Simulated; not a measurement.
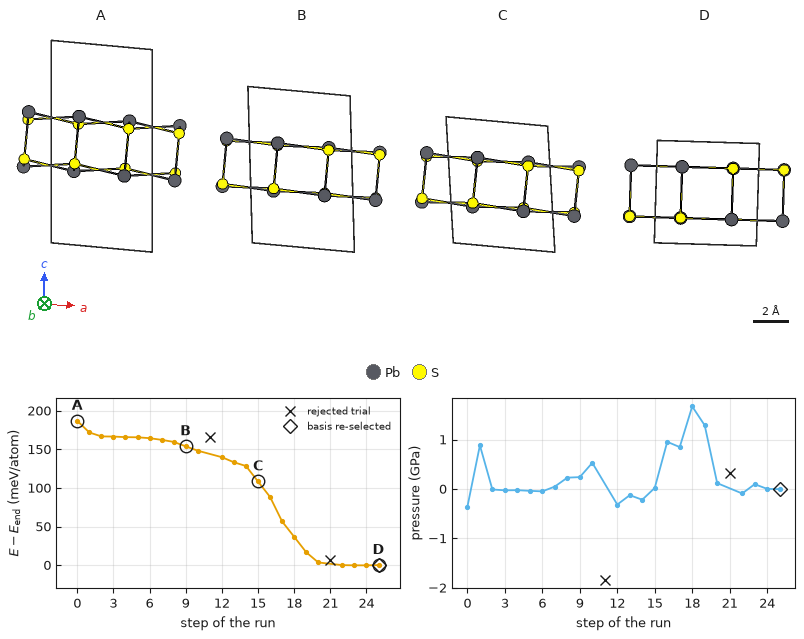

Frames of a relaxation of a crystal of PbS (set up in C2/m), marked on the history of the run. A ball-and-stick model of the conventional cell (2 times the calculation's cell), seen along the b axis. Lengths and directions refer to the drawn axes.

The calculation used an electronic-structure code, DFT PBE+D3(BJ), scalar-relativistic, plane waves, PAW. Settings: plane-wave cutoff 420 eV; k-point mesh 8 × 8 × 4; occupations gaussian; smearing width 0.02 eV; no spin polarisation; cell and atoms relaxed; force threshold 0.005 eV/Å; at most 80 steps.

> Describe the path.

After 22 accepted moves (25 points after the start) the energy has fallen by 187 meV per atom. Largest force component: 0.47 eV/Å at the start, 0.0019 eV/Å at the end. The pressure goes from −0.36 to −0.01 GPa. The line search rejected the trial steps at points 11, 21 of the run, counted from 0. At 1 point the geometry stayed and the basis and grid were re-selected for the new cell (energy shift of 0.3 meV per atom at most each time). The largest moves relative to the cell, 0.91 Å, are those of S atoms. Largest moves by element: S 0.91 Å, Pb 0.69 Å. Cell: a 5.881 → 5.929 Å (+0.8 %), b 5.800 → 5.929 Å (+2.2 %), c 11.759 → 5.950 Å (−49.4 %), β 95.3° → 90.0°. Volume −47.6 %. Near-neighbour distances that change, for instance: Pb–S 9.023 → 2.977 Å, Pb–S 2.751 → 2.973 Å, Pb–S 2.934 → 2.965 Å, Pb–S 2.975 → 2.965 Å. New near contacts form: Pb–S (9.02 → 2.98 Å). Bond angles that change, for instance: Pb–S–Pb 162.7° → 180.0°, S–Pb–S 162.9° → 180.0°, Pb–S–Pb 98.7° → 90.0°. The space group (tolerance 0.01 Å) goes from C2/m (No. 12) to I4/mmm (No. 139). Energy changes below include the shifts from bases selected anew. From step 0 to 9: S atoms move most (0.37 Å), volume −20.0 %, energy −33.0 meV per atom. From step 9 to 15: Pb atoms move most (0.31 Å), volume −20.2 %, energy −45.5 meV per atom. From step 15 to 25: S atoms move most (0.53 Å), volume −18.0 %, energy −108 meV per atom.

Timing: a run of the PBE+D3(BJ) cell relaxation behind this (4 atoms in its input) took 14 min of wall time on one thread of Arm Neoverse V1. Command: `dft run input.yaml --threads 1 --pin off --max-ram 2560MiB --backend cpu --events-out ev --progress --plain --runs-dir out`. The host was shared, and the program was a development build.
